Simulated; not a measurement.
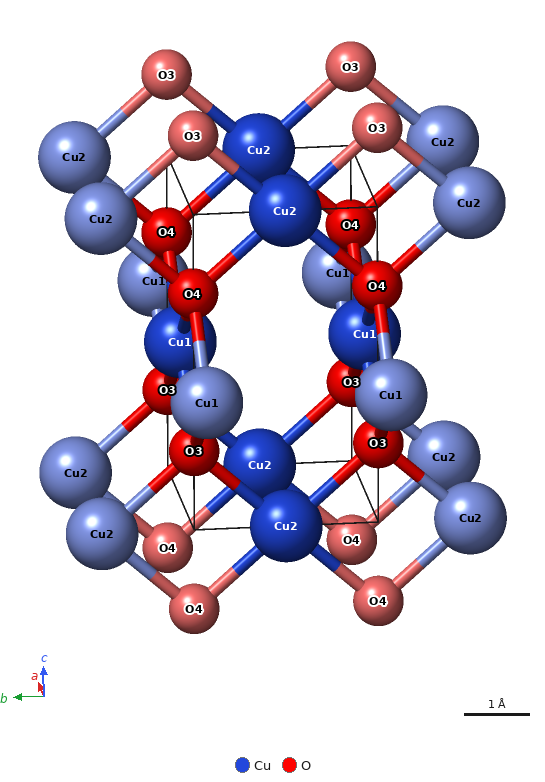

Figure 1. The structure (ball-and-stick view of the cell of the calculation, seen at an oblique angle; neighbours outside the cell are drawn fainter; atoms are numbered from 1 in the order of the input). An atom can appear more than once, as a periodic image.

## CuO: a changed input and its effect

System: CuO (4 atoms in the cell).
Method of run A: DFT r2SCAN, scalar-relativistic, plane waves, PAW, spin-polarised.

The structure derives from a Materials Project entry. Text and figures count atoms from 1; the logs count them from 0 in places.

Input file, run A:
```yaml
crystal:
  lattice:
    - [2.8795009639, 0.0, 0.0]
    - [0.039072758, 2.8792794796, 0.0]
    - [0.0174953863, 0.0172449008, 5.1763391994]
  atoms:
    - { symbol: Cu, position: [0.5, 0.0, 0.5], spin: -0.61 }
    - { symbol: Cu, position: [0.0, 0.5, 0.0], spin: 0.61 }
    - { symbol: O, position: [0.00157603, 0.99832822, 0.2501129] }
    - { symbol: O, position: [0.99842397, 0.00167178, 0.7498871] }
basis:
  ecutwfc: 500
kpoints:
  mp_grid: { grid: [6, 6, 4] }
hamiltonian:
  xc: r2scan
scf:
  occupations: { method: gaussian, width: 0.1 }
output:
  forces: true
  stress: true
  eigenvalues: true
  populations: true
magnetization:
  spin_polarized: true
```

Command:
```bash
dft run input.yaml --threads 1 --pin off --max-ram 2560MiB --backend cpu --events-out ev --progress --plain --runs-dir out
```

Hardware: 1 thread of Intel Xeon @ 2.50GHz (Skylake/Cascade Lake), 189 GiB of memory available, shared host.

Output, shortened to warnings, some set-up lines, iterations and results (run A):
```
Basis set: ecut = 500 eV, 1087 PW (Γ), exchange–correlation on 96×96×160 points (64 copies of the dense FFT grid, shifted against one another)
Symmetry: 2 space group operations
k-points: 76 of 144
Initial density: superposition of atomic densities (chi_scale 0.1, normalization cell, long waves kept (reshape's long-wave potential 0.00 eV rms))
[...]
SCF iter   1: F=—  HF=-14396.641553 eV  |F-HF|=—  |Δ(HF+E_count)|=         —  Δρ=4.93e-2 (↑4.89e-2 ↓4.93e-2)  dr2=4.24e-1  dr2_τ=2.26e-2  dr2_m=6.55e-1  M=-0.000 μB …
SCF iter   2: F=—  HF=-14396.938552 eV  |F-HF|=—  |Δ(HF+E_count)|=   2.97e-1  Δρ=3.27e-2 (↑3.27e-2 ↓3.25e-2)  dr2=2.16e-1  dr2_τ=7.37e-3  dr2_m=2.43e-1  M=0.000 μB ∫|m|=0.584 …
SCF iter   3: F=—  HF=-14397.106709 eV  |F-HF|=—  |Δ(HF+E_count)|=   1.68e-1  Δρ=2.34e-2 (↑2.32e-2 ↓2.34e-2)  dr2=1.55e-1  dr2_τ=3.94e-3  dr2_m=9.93e-2  M=0.000 μB ∫|m|=0.634 …
SCF iter   4: F=—  HF=-14397.340495 eV  |F-HF|=—  |Δ(HF+E_count)|=   2.34e-1  Δρ=1.24e-2 (↑1.04e-2 ↓1.24e-2)  dr2=6.94e-2  dr2_τ=7.46e-4  dr2_m=2.04e-2  M=0.005 μB ∫|m|=0.806 …
SCF iter   5: F=—  HF=-14397.354570 eV  |F-HF|=—  |Δ(HF+E_count)|=   1.41e-2  Δρ=1.15e-2 (↑1.15e-2 ↓9.32e-3)  dr2=4.69e-2  dr2_τ=6.06e-4  dr2_m=2.13e-2  M=-0.003 μB …
[... 10 lines ...]
SCF iter  16: F=—  HF=-14397.456583 eV  |F-HF|=—  |Δ(HF+E_count)|=   8.51e-6  Δρ=3.23e-5 (↑3.23e-5 ↓3.04e-5)  dr2=5.54e-7  dr2_τ=6.03e-9  dr2_m=1.18e-7  M=0.000 μB ∫|m|=1.537 …
SCF iter  17: F=—  HF=-14397.456584 eV  |F-HF|=—  |Δ(HF+E_count)|=   8.08e-7  Δρ=2.41e-5 (↑2.41e-5 ↓2.39e-5)  dr2=4.14e-7  dr2_τ=3.08e-9  dr2_m=5.29e-8  M=0.001 μB ∫|m|=1.537 …
SCF iter  18: F=—  HF=-14397.456584 eV  |F-HF|=—  |Δ(HF+E_count)|=   3.67e-7  Δρ=1.54e-5 (↑1.53e-5 ↓1.54e-5)  dr2=2.12e-7  dr2_τ=1.26e-9  dr2_m=1.67e-8  M=0.001 μB ∫|m|=1.537 …
SCF iter  19: F=-14397.456585 eV  HF=-14397.456585 eV  |F-HF|=4.64e-9  |Δ(HF+E_count)|=   8.05e-8  Δρ=4.14e-6 (↑4.14e-6 ↓4.00e-6)  dr2=1.52e-8  dr2_τ=1.58e-10  dr2_m=1.79e-10 …
SCF 1 converged in 19 iterations: F = -14397.456585 eV  dr2 = 1.52e-8
this state was not tested for a lower state beside it, because the mixer in use, unlike msr1, does not test its closes by its own steps (another_mixer; see scf.mixing.algorithm and scf.lower_state_search)
SCF converged after 19 iterations
Magnetization: 0.0005 μB (25.0003 up, 24.9997 down)
Absolute magnetization: 1.5256 μB (∫|ρ↑−ρ↓|, with the PAW one-centre terms)
Spin contamination: 0.8192 ħ² per cell (⟨S²⟩ above its minimum at these occupations)
Per-site moments (μB) at R_I (Å): [(-0.5543628031045524, 0.7983571883277322), (0.554569731839166, 0.7986000271989621), (0.00025563708726915286, 0.7983571883277322), (0.0002556370872692779, 0.7983571883277323)]
Free energy (F): -14397.456585 eV
Harris-Foulkes:  -14397.456585 eV  (|F-HF|=4.64e-9)
Internal energy: -14397.453521 eV  (E = F + TS)
E sigma→0 (E₀):  -14397.455053 eV
Entropy (-TS):   -0.003063 eV (-0.766 meV/atom)
Fermi energy:    11.288493 eV
--- Per-component energies (eV) ---
  E_band       = -976.613826
  E_kinetic    = 943.486204
  E_local      = -10033.689373  (includes V_loc(G=0)·N_el)
  E_nonlocal   = 879.851307
  E_hartree    = 4347.629751
  E_xc         = -312.029204
  E_vxc        = -456.028633  (∫ρ·V_xc dr)
  E_paw        = -3666.340268  (= ΣΔE_a)
  E_vpaw       = -1035.915242  (= ΣTr[D̂ρ^β])
  E_aug_tail   = 0.002356  (compensation charges beyond the density's cutoff)
  E_vtau       = 30.425804  (kinetic-family band-sum trace: ∫τ·v_τ [+ j·A + Jᵃ·Aᵃ] dr)
  E_ewald      = -6555.698196
  E_core_change = -0.666098  (= ΣΔE_core)
  E_smearing   = -0.003063  (= −TS)
  E_closure    = -0.000000  (closes the sum)
  Σ components = -14397.456585   (vs F -14397.456585, Δ=0.00e0)
--- Forces (eV/Å), atoms counted from 1 ---
  atom   1  Cu     0.00000000     0.00000000     0.00000000
  atom   2  Cu     0.00000000     0.00000000     0.00000000
  atom   3  O     -0.00218177     0.00372448    -0.01320303
  atom   4  O      0.00218177    -0.00372448     0.01320303
  max |Σ_I F_I| component: 0.00e0 eV/Å
--- Stress (GPa, compression-positive) ---
       -0.022170      -0.027536       0.004496
       -0.027533      -0.083892       0.019428
        0.004497       0.019429      -0.384041
  P = ⅓ Tr σ = -0.1634 GPa (-1.634 kbar)
--- Löwdin populations: 4 sites ---
  site symbol       q [e]    m [muB]
     0     Cu     17.9042    -0.4858
     1     Cu     17.9048     0.4859
     2      O      6.9763     0.0002
     3      O      6.9763     0.0002
  spilling = 0.004767 (of n_electrons = 50.000000)
```

The input of run B differs as follows (lines with − go, lines with + come):
```diff
-    - { symbol: Cu, position: [0.5, 0.0, 0.5], spin: -0.61 }
-    - { symbol: Cu, position: [0.0, 0.5, 0.0], spin: 0.61 }
+    - { symbol: Cu, position: [0.5, 0.0, 0.5], spin: -1.0 }
+    - { symbol: Cu, position: [0.0, 0.5, 0.0], spin: 1.0 }
```

How does run B compare with run A?

The energy is the same within 0.01 meV per atom. The SCF takes 27 iterations against 19. On the same kind of shared host run B took about 1.7 times as long.

Output, shortened to warnings, some set-up lines, iterations and results (run B):
```
Basis set: ecut = 500 eV, 1087 PW (Γ), exchange–correlation on 96×96×160 points (64 copies of the dense FFT grid, shifted against one another)
Symmetry: 2 space group operations
k-points: 76 of 144
Initial density: superposition of atomic densities (chi_scale 0.1, normalization cell, long waves kept (reshape's long-wave potential 0.00 eV rms))
[...]
SCF iter   1: F=—  HF=-14396.383238 eV  |F-HF|=—  |Δ(HF+E_count)|=         —  Δρ=7.30e-2 (↑7.26e-2 ↓7.30e-2)  dr2=3.74e-1  dr2_τ=3.67e-2  dr2_m=1.80e0  M=-0.001 μB ∫|m|=0.794 …
SCF iter   2: F=—  HF=-14396.831730 eV  |F-HF|=—  |Δ(HF+E_count)|=   4.48e-1  Δρ=4.85e-2 (↑4.85e-2 ↓4.82e-2)  dr2=2.38e-1  dr2_τ=1.04e-2  dr2_m=7.36e-1  M=0.001 μB ∫|m|=0.891 …
SCF iter   3: F=—  HF=-14397.066371 eV  |F-HF|=—  |Δ(HF+E_count)|=   2.35e-1  Δρ=3.42e-2 (↑3.40e-2 ↓3.42e-2)  dr2=1.78e-1  dr2_τ=5.82e-3  dr2_m=3.31e-1  M=-0.000 μB …
SCF iter   4: F=—  HF=-14397.323365 eV  |F-HF|=—  |Δ(HF+E_count)|=   2.57e-1  Δρ=1.88e-2 (↑1.88e-2 ↓1.61e-2)  dr2=2.85e-2  dr2_τ=1.68e-3  dr2_m=1.10e-1  M=0.009 μB ∫|m|=1.042 …
SCF iter   5: F=—  HF=-14397.360981 eV  |F-HF|=—  |Δ(HF+E_count)|=   3.76e-2  Δρ=1.12e-2 (↑1.09e-2 ↓1.12e-2)  dr2=2.40e-2  dr2_τ=7.72e-4  dr2_m=4.06e-2  M=0.004 μB ∫|m|=1.117 …
[... 18 lines ...]
SCF iter  24: F=—  HF=-14397.456580 eV  |F-HF|=—  |Δ(HF+E_count)|=   5.15e-6  Δρ=1.78e-5 (↑1.78e-5 ↓1.66e-5)  dr2=6.45e-8  dr2_τ=1.18e-9  dr2_m=8.18e-8  M=0.001 μB ∫|m|=1.538 …
SCF iter  25: F=—  HF=-14397.456584 eV  |F-HF|=—  |Δ(HF+E_count)|=   3.31e-6  Δρ=1.09e-5 (↑1.09e-5 ↓1.09e-5)  dr2=5.03e-8  dr2_τ=4.89e-10  dr2_m=3.13e-8  M=0.001 μB …
SCF iter  26: F=—  HF=-14397.456584 eV  |F-HF|=—  |Δ(HF+E_count)|=   7.27e-7  Δρ=7.15e-6 (↑6.87e-6 ↓7.15e-6)  dr2=1.45e-8  dr2_τ=2.73e-10  dr2_m=1.37e-8  M=0.001 μB …
SCF iter  27: F=-14397.456585 eV  HF=-14397.456585 eV  |F-HF|=4.49e-9  |Δ(HF+E_count)|=   2.75e-7  Δρ=2.20e-6 (↑2.00e-6 ↓2.20e-6)  dr2=2.76e-9  dr2_τ=2.90e-11  dr2_m=3.75e-10 …
SCF 1 converged in 27 iterations: F = -14397.456585 eV  dr2 = 2.76e-9
this state was not tested for a lower state beside it, because the mixer in use, unlike msr1, does not test its closes by its own steps (another_mixer; see scf.mixing.algorithm and scf.lower_state_search)
SCF converged after 27 iterations
Magnetization: 0.0005 μB (25.0003 up, 24.9997 down)
Absolute magnetization: 1.5255 μB (∫|ρ↑−ρ↓|, with the PAW one-centre terms)
Spin contamination: 0.8191 ħ² per cell (⟨S²⟩ above its minimum at these occupations)
Per-site moments (μB) at R_I (Å): [(-0.5543443364750097, 0.7983571883277322), (0.5545538813837013, 0.7986000271989621), (0.0002557828324160791, 0.7983571883277322), (0.00025578283241615724, 0.7983571883277323)]
Free energy (F): -14397.456585 eV
Harris-Foulkes:  -14397.456585 eV  (|F-HF|=4.49e-9)
Internal energy: -14397.453520 eV  (E = F + TS)
E sigma→0 (E₀):  -14397.455052 eV
Entropy (-TS):   -0.003065 eV (-0.766 meV/atom)
Fermi energy:    11.288545 eV
--- Per-component energies (eV) ---
  E_band       = -976.609818
  E_kinetic    = 943.486587
  E_local      = -10033.684012  (includes V_loc(G=0)·N_el)
  E_nonlocal   = 879.849011
  E_hartree    = 4347.624999
  E_xc         = -312.029398
  E_vxc        = -456.028935  (∫ρ·V_xc dr)
  E_paw        = -3666.338769  (= ΣΔE_a)
  E_vpaw       = -1035.915534  (= ΣTr[D̂ρ^β])
  E_aug_tail   = 0.002356  (compensation charges beyond the density's cutoff)
  E_vtau       = 30.425833  (kinetic-family band-sum trace: ∫τ·v_τ [+ j·A + Jᵃ·Aᵃ] dr)
  E_ewald      = -6555.698196
  E_core_change = -0.666098  (= ΣΔE_core)
  E_smearing   = -0.003065  (= −TS)
  E_closure    = -0.000000  (closes the sum)
  Σ components = -14397.456585   (vs F -14397.456585, Δ=0.00e0)
--- Forces (eV/Å), atoms counted from 1 ---
  atom   1  Cu     0.00000000     0.00000000     0.00000000
  atom   2  Cu     0.00000000     0.00000000     0.00000000
  atom   3  O     -0.00218176     0.00372455    -0.01319744
  atom   4  O      0.00218176    -0.00372455     0.01319744
  max |Σ_I F_I| component: 0.00e0 eV/Å
--- Stress (GPa, compression-positive) ---
       -0.022486      -0.027535       0.004499
       -0.027533      -0.084176       0.019430
        0.004499       0.019430      -0.384064
  P = ⅓ Tr σ = -0.1636 GPa (-1.636 kbar)
--- Löwdin populations: 4 sites ---
  site symbol       q [e]    m [muB]
     0     Cu     17.9042    -0.4858
     1     Cu     17.9048     0.4859
     2      O      6.9763     0.0002
     3      O      6.9763     0.0002
  spilling = 0.004767 (of n_electrons = 50.000000)
```

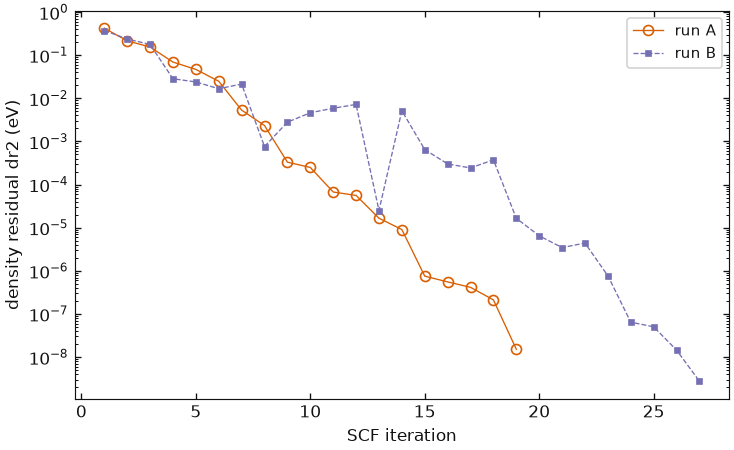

Figure 2. Convergence of the two runs: density residual dr2 against the SCF iteration. Run A takes 19 iterations in all, and run B takes 27.

The two runs side by side:

| quantity | run A | run B |
| --- | --- | --- |
| outcome | converged | converged |
| free energy per atom (eV) | −3599.3641 | −3599.3641 |
| energy per atom, smearing taken to zero (eV) | −3599.3638 | −3599.3638 |
| gap on the mesh (eV) | 0.00 | 0.00 |
| net moment of the cell (μB) | 0.00 | 0.00 |
| absolute moment of the cell (μB) | 1.53 | 1.53 |
| pressure (GPa) | −0.16 | −0.16 |
| largest force (eV/Å) | 0.014 | 0.014 |
| SCF iterations | 19 | 27 |
| irreducible k-points | 76 | 76 |
| plane waves at Γ | 1087 | 1087 |
| wall time (shared host) | 77 s | 2.1 min |

For both runs: The electronic state found may not be the lowest one. Warnings: no lower state was ruled out.
